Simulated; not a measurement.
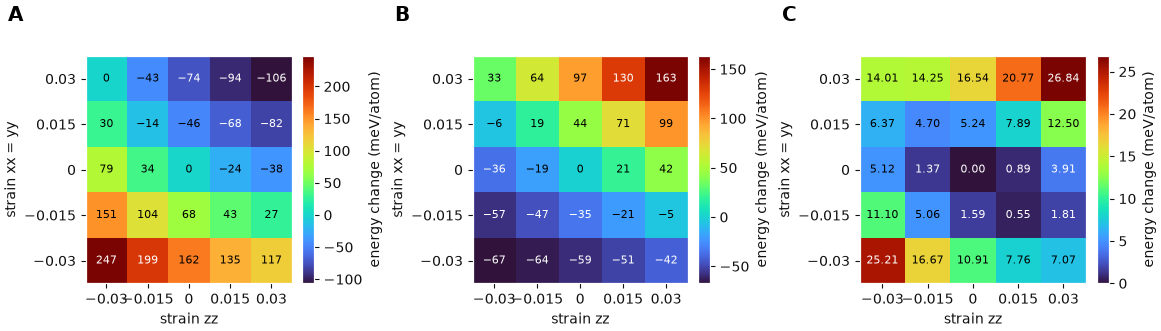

Each panel shows the map of the energy change over strain zz and strain xx = yy for one of these solids: Hf, Im-3m (No. 229), 23.5 Å³/atom; MgI₂, P-3m1 (No. 164), 34.2 Å³/atom; TaF₃, Pm-3m (No. 221), 14.8 Å³/atom.

How it was computed, with an electronic-structure code: biaxial strain in the xy plane and strain along z of a crystal, fractional coordinates fixed, by plane-wave density functional theory with PAW datasets, free energies less that of the undisturbed cell, pressure positive in compression. Level: PBEsol, no spin polarisation.

Which panel belongs to which solid?

A is TaF₃ (energy change from −106 meV/atom to 247 meV/atom); B is Hf (energy change from −67 meV/atom to 163 meV/atom); C is MgI₂ (energy change from 0.00 meV/atom to 26.84 meV/atom).

For Hf, limits of the calculation: reference crystal is not relaxed.

For MgI₂, limits of the calculation: reference crystal is not relaxed.

For TaF₃, limits of the calculation: reference crystal is not relaxed.

Run times: 75 of the runs behind this (PBEsol single point) took 3.1 to 31 s of wall time each (median 9.7 s), on one thread of various Arm Neoverse processors. The hosts were shared with other jobs. The program was a development build.
